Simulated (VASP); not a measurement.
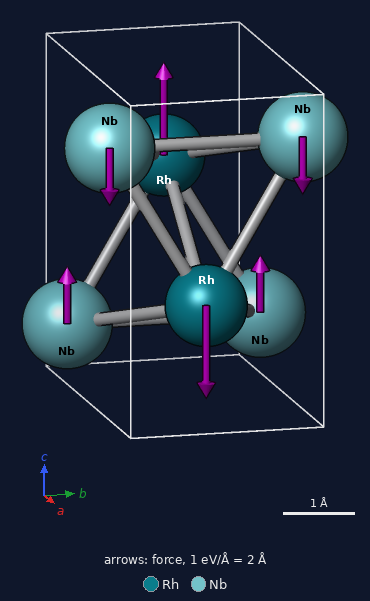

Starting geometry of solid NbRh (set up in Pmma) with the computed forces as purple arrows. The picture is a ball-and-stick view of the cell of the calculation, seen slightly off an axis.

The run lets the atoms move in a fixed cell. The cell is held at a strain of 4.0 % (uniaxial x).

The calculation used VASP 6.6.1, Kohn-Sham DFT of a periodic cell, PBE, VASP PAW PBE potentials, recommended.

Input
```
SYSTEM = NbRh
ALGO = Normal
EDIFF = 1E-6
EDIFFG = -0.01
ENCUT = 520
GGA = PE
IBRION = 2
ISIF = 2
ISMEAR = -1
LASPH = .True.
LCHARG = .False.
LREAL = .False.
LWAVE = .False.
NELM = 60
NSW = 40
PREC = Accurate
SIGMA = 0.05
```

Command:
```bash
cat potpaw_PBE.64/Rh_pv/POTCAR potpaw_PBE.64/Nb_sv/POTCAR > POTCAR
mpirun -np 1 vasp_std > vasp.out
```

Question: Is this structure relaxed? If not, where do the atoms go?

Answer: It isn't relaxed: the largest force vector, on Rh atoms, is 0.68 eV/Å. The atoms end up moving mostly along the starting forces (cosine between the two patterns 0.98). The largest moves, 0.088 Å, are those of Rh atoms. Largest moves by element: Rh 0.088 Å, Nb 0.080 Å. The lattice vectors keep their values. Among the contacts that change: Rh–Rh 2.870 → 2.974 Å, Nb–Nb 2.926 → 3.025 Å, Nb–Rh 2.823 → 2.786 Å, Nb–Rh 2.827 → 2.820 Å. The space group stays Pmma (No. 51). The energy falls by 88.4 meV per cell of the calculation in 7 geometry steps. The largest force component goes from 0.68 to 0.0091 eV/Å.

Time and hardware: the PBE relaxation behind this (4 atoms in its input) took 2.2 min (wall time) on one MPI rank of Intel Xeon 6975P-C (Granite Rapids). The host was shared with other jobs, which can slow a run.
